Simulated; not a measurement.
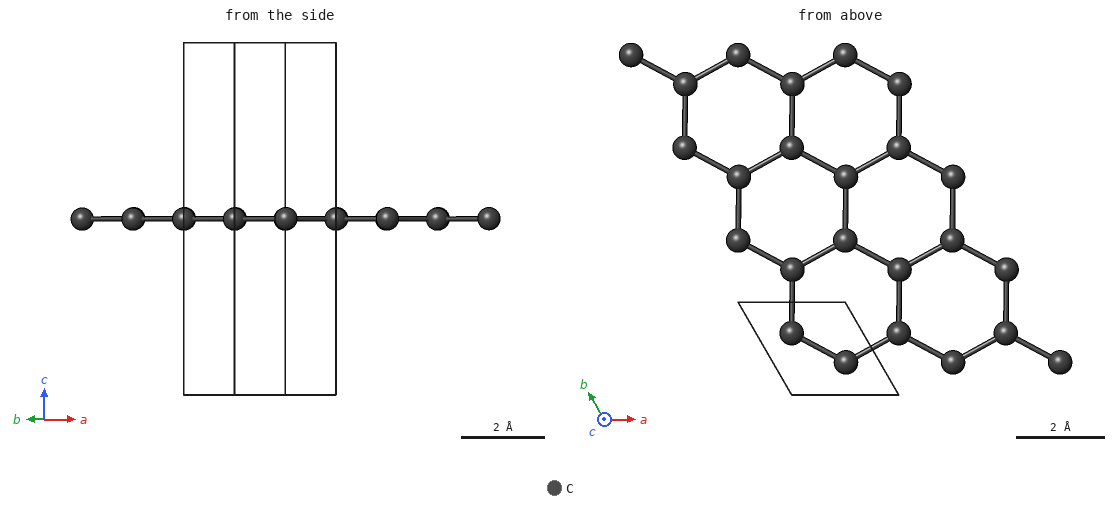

A ball-and-stick picture of a periodic sheet, seen from the side and from above. The surface normal points up in side views; the box is the simulation cell. 3×4 cells are drawn in the plane, with atoms at the edges repeated.

The cell holds 2 C.

**What is its extent along the surface normal?**

About 0.0 Å from the lowest to the highest atom, with about 9 Å of vacuum to the next image.

**How are the atoms coordinated and connected?**

C bonds to three C in a trigonal planar arrangement at about 1.4 to 1.5 Å. The contacts within bonding distance build C layers parallel to the surface.

It derives from a structure listed in the Materials Project. The cell was then strained or its atoms displaced on purpose. It was run through an electronic-structure code as a DFT input.

At this level of theory the run's own cell isn't at rest (forces up to 2.4 eV/Å), so its distances can differ from those at equilibrium, the more so the softer the solid.

The PBEsol single point behind this (2 atoms in its input) needed 40 s of wall time on one thread (processor not recorded). Command: `dft run input.yaml --threads 1 --pin off --max-ram 1331MiB --backend cpu --events-out ev --progress --plain --runs-dir out`. The program was a development build.
